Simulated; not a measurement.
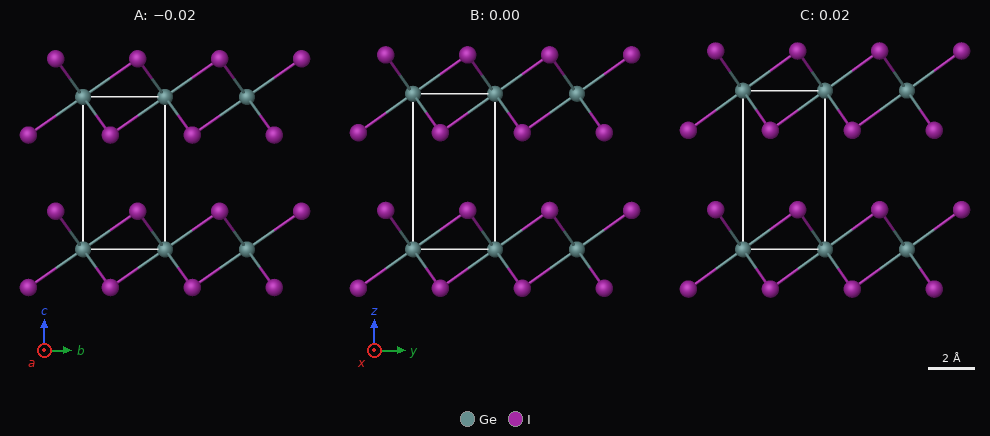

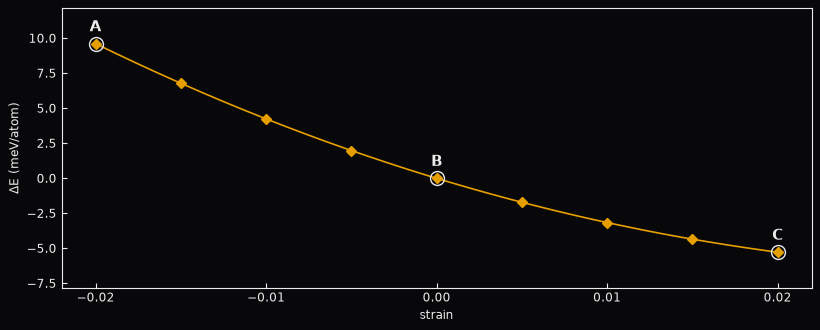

Energy scan for crystalline GeI2 (P-3m1), in which the cell is strained along z alone, with the atoms kept at their fractional coordinates. x, y and z are the Cartesian axes of the input. The lettered frames are marked on the plot. Style: ball-and-stick. Shown: the cell of the calculation, repeated 1 × 2 × 1 with one cell outlined, along the a axis.

Level of theory: DFT PBEsol, scalar-relativistic, plane waves, PAW. (plane-wave cutoff 420 eV; k-point mesh 9 × 9 × 4; occupations gaussian; smearing width 0.05 eV; no spin polarisation). Energies (free energies at the smearing named) are counted from the cell as listed in its source, which wasn't relaxed.

Describe the profile.

The lowest computed point lies at the strain 0.02 (−5.3 meV/atom). The energy is still falling at the end of the range, so the minimum along this coordinate lies there or beyond. The end points stand at 9.6 meV/atom (−0.02) and −5.3 meV/atom (0.02). The unrelaxed reference is under a pressure of 1.8 GPa, which tilts the curve. The distortion keeps the space group P-3m1. At the strain −0.02 the cell of the drawing goes c 6.790 → 6.654 Å.

Timing: 9 of the runs behind this (PBEsol single point; inputs of 3 atoms) took 9.3 to 11 s of wall time each (median 9.5 s), on one thread (processor not recorded). Launch command: `dft run input.yaml --threads 1 --pin off --max-ram 1228MiB --backend cpu --events-out ev --progress --plain --runs-dir out`. The program was a development build.
